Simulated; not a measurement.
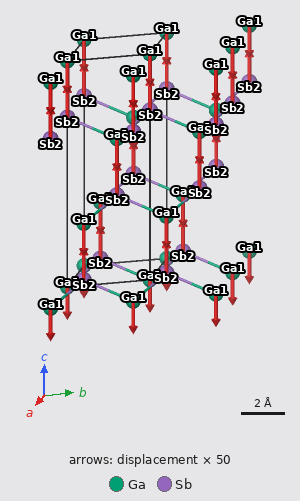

This is a relaxation of crystalline GaSb (set up in R3m). The starting structure is drawn; red arrows show the displacements (the part carried along by the change of the cell is left out), magnified 50 times.

Style: ball-and-stick. Shown: the conventional cell (3 times the calculation's cell), repeated 2 × 2 × 1 with one cell outlined, slightly off an axis. Lengths and directions refer to the drawn axes.

Case: film's bulk on the substrate's plane, third vector and atoms relaxed.

Computed with an electronic-structure code, DFT PBEsol, scalar-relativistic, plane waves, PAW.

Input
```yaml
crystal:
  lattice:
    - [4.1565024009, 0.0, 0.0]
    - [-2.0782512005, 3.5996366701, 0.0]
    - [2.0782512005, -1.19987889, 3.6968381221]
  atoms:
    - { symbol: Ga, position: [0.0, 0.0, 0.0] }
    - { symbol: Sb, position: [0.75, 0.25, 0.75] }
basis:
  ecutwfc: 420
kpoints:
  mp_grid: { grid: [9, 9, 9] }
hamiltonian:
  xc: pbesol
scf:
  occupations: { method: gaussian, width: 0.1 }
output:
  forces: true
  stress: true
  eigenvalues: true
relax:
  adjacent_minimum: "off"
  f_tol: 0.01
  max_steps: 50
  cell: { fix: [a, b, gamma], stress_tol: 0.1 }
```

> What happened in the run?

The largest moves relative to the cell, 0.033 Å, are those of Ga1 and Sb2. Sb2 goes along +c. Largest moves by element: Sb 0.033 Å, Ga 0.033 Å. Cell: a = b unchanged at 4.157 Å, c 11.091 → 10.793 Å (−2.7 %). Volume −2.7 %. Some distances before and after: Ga1–Sb2 2.773 → 2.633 Å, Ga1–Sb2 (another image) 2.572 → 2.586 Å. The space group stays R3m (No. 160). Over 3 accepted moves (4 points after the start) the energy falls by 20.8 meV per atom. The largest force component goes from 0.59 to 0.0013 eV/Å. The pressure goes from 2.43 to 3.45 GPa. At 1 point the geometry stayed and the basis and grid were re-selected for the new cell (energy shift of 0.2 meV per atom at most each time).

Run time: the PBEsol cell relaxation behind this (2 atoms in its input) took 23 s of wall time on one thread (processor not recorded). The program was a development build.
